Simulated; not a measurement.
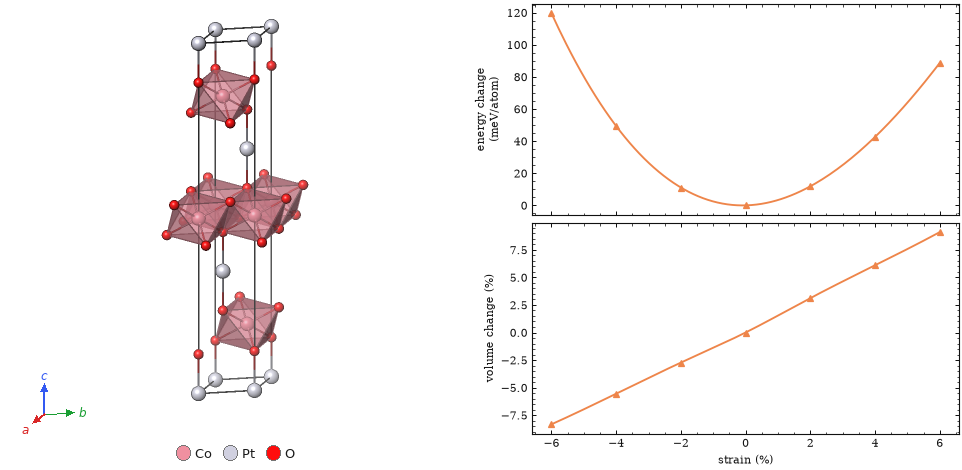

**Figure.** Energy change and volume change against strain for CoPtO₂, space group R-3m (No. 166). The cell is drawn beside the plot.

The energy rises on both sides of the starting structure, which is therefore the lowest of these points. The energy change is 120 meV/atom at strain −6 % and 89 meV/atom at 6 %; the lowest computed point is at strain 0 % (0 meV/atom), in a single well. The volume change rises from −8.33 % at strain −6 % to 9.11 % at 6 %. The solid is metallic at every point.

Calculation: energy, stress and cell of a relaxed crystal along a series of strains, atoms and what the cell freedom names relaxed within the symmetry; plane waves with PAW datasets, Γ-centred k mesh; energies extrapolated to zero smearing. Level: PBEsol, no spin polarisation.

- wave cutoff: 420 eV
- k mesh: 12×12×2
- occupations: Gaussian
- smearing width: 0.1 eV
- strain kind: biaxial in the ab plane
- cell freedom: length and tilt of c free

Starting cell:
```xyz
12
Lattice="2.8102 0.0000 0.0000 -1.4051 2.4337 0.0000 0.0000 0.0000 17.6966" Properties=species:S:1:pos:R:3 pbc="T T T"
Co    1.4051    0.8112   14.7472
Co    0.0000    1.6225    2.9494
Co    0.0000    0.0000    8.8483
Pt    0.0000    0.0000    0.0000
Pt    1.4051    0.8112    5.8989
Pt    0.0000    1.6225   11.7977
O     0.0000    0.0000   15.7104
O     0.0000    1.6225   13.7840
O     1.4051    0.8112    3.9127
O     0.0000    0.0000    1.9862
O     0.0000    1.6225    9.8115
O     1.4051    0.8112    7.8851
```

Note: given cell holds a small stress on this mesh; no spin polarisation, a magnetic state may lie lower; odd electron count without spin.

Wall-clock times with 12 atoms in the input: PBEsol single point, 14 s; PBEsol cell relaxation (6 runs), 95 s to 1.9 min each. They ran on one thread of Intel Xeon 6975P-C (Granite Rapids). Launch command: `dft run input.yaml --threads 1 --pin off --max-ram 2560MiB --backend cpu --events-out ev --progress --plain --runs-dir out`. Each time covers all that its run computed. The hosts were shared, and the program was a development build.
